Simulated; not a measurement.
# CdSO4: a relaxation

Aim: relax the cell and atoms of CdSO4.

Method: DFT LDA, scalar-relativistic, plane waves, PAW.

**1. The starting structure**

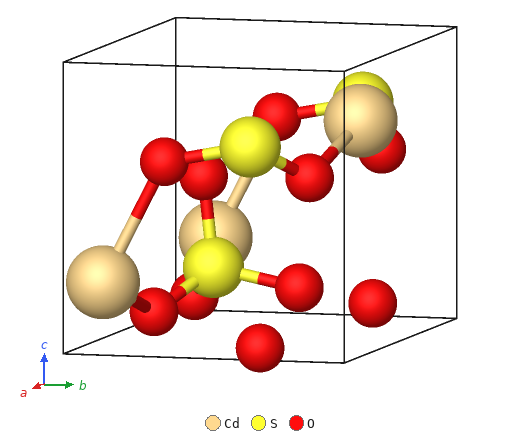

The starting structure, seen slightly off an axis (cadmium orange, sulfur yellow, oxygen red). Atoms on the faces are drawn again on the opposite ones.

As a file:

```
CELL_PARAMETERS angstrom
6.55780 0.00000 0.00000
0.00000 4.69820 0.00000
0.00000 0.00000 4.71910
ATOMIC_POSITIONS crystal
Cd 0.00000 0.14161 0.25000
Cd 0.50000 0.85839 0.75000
S 0.00000 0.66570 0.73060
S 0.50000 0.33430 0.23060
O 0.00000 0.36000 0.67030
O 0.50000 0.64000 0.17030
O 0.00000 0.70090 0.04210
O 0.50000 0.29910 0.54210
O 0.17980 0.80520 0.60130
O 0.82020 0.80520 0.60130
O 0.67980 0.19480 0.10130
O 0.32020 0.19480 0.10130
```

The structure comes from the Crystallography Open Database.

**2. Probe: one point at the start**

The input, input.yaml:

```yaml
crystal:
  lattice:
    - [6.5578, 0.0, 0.0]
    - [0.0, 4.6982, 0.0]
    - [0.0, 0.0, 4.7191]
  atoms:
    - { symbol: Cd, position: [0.0, 0.14161, 0.25] }
    - { symbol: Cd, position: [0.5, 0.85839, 0.75] }
    - { symbol: S, position: [0.0, 0.6657, 0.7306] }
    - { symbol: S, position: [0.5, 0.3343, 0.2306] }
    - { symbol: O, position: [0.0, 0.36, 0.6703] }
    - { symbol: O, position: [0.5, 0.64, 0.1703] }
    - { symbol: O, position: [0.0, 0.7009, 0.0421] }
    - { symbol: O, position: [0.5, 0.2991, 0.5421] }
    - { symbol: O, position: [0.1798, 0.8052, 0.6013] }
    - { symbol: O, position: [0.8202, 0.8052, 0.6013] }
    - { symbol: O, position: [0.6798, 0.1948, 0.1013] }
    - { symbol: O, position: [0.3202, 0.1948, 0.1013] }
basis:
  ecutwfc: 420
kpoints:
  mp_grid: { grid: [4, 4, 4] }
hamiltonian:
  xc: lda
scf:
  occupations: { method: gaussian, width: 0.1 }
output:
  forces: true
  stress: true
  eigenvalues: true
```

Run with:

```console
> dft run input.yaml --threads 2 --pin off --max-ram 5120MiB --backend cpu --events-out ev --progress --plain --runs-dir out
```

The program printed (excerpt; [...] marks lines left out):

```text
[...]
SCF converged after 8 iterations
Free energy (F): -22413.520286 eV
[...]
E sigma→0 (E₀):  -22413.520286 eV
Fermi energy:    7.694228 eV
[...]
--- Forces (eV/Å), atoms counted from 1 ---
  atom   1  Cd    -0.00000000    -0.08378008     0.06643371
  atom   2  Cd     0.00000000     0.08378008     0.06643371
  atom   3  S      0.00000000     0.13085093     0.35385930
  atom   4  S      0.00000000    -0.13085093     0.35385930
  atom   5  O      0.00000000    -0.63028261    -0.16115861
  atom   6  O      0.00000000     0.63028261    -0.16115861
  atom   7  O     -0.00000000     0.06463870     0.13240493
  atom   8  O     -0.00000000    -0.06463870     0.13240493
[...]
--- Stress (GPa, compression-positive) ---
       -2.616476       0.000000       0.000000
        0.000000      -1.442454       0.000000
        0.000000       0.000000      -2.838508
  P = ⅓ Tr σ = -2.2991 GPa (-22.991 kbar)
--- Band table (eV; the first three rows and the last of 27) ---
[...]
```

It took 9.4 s on 2 threads of Arm Neoverse V2, shared host; peak memory 0.46 GiB.

Read-out: pressure -2.3 GPa, largest force 0.65 eV/Å, gap on this mesh 3.20 eV. Stress or forces are large, so a loose relaxation on a coarse mesh comes first.

(Part 1 of 4 ends here.)
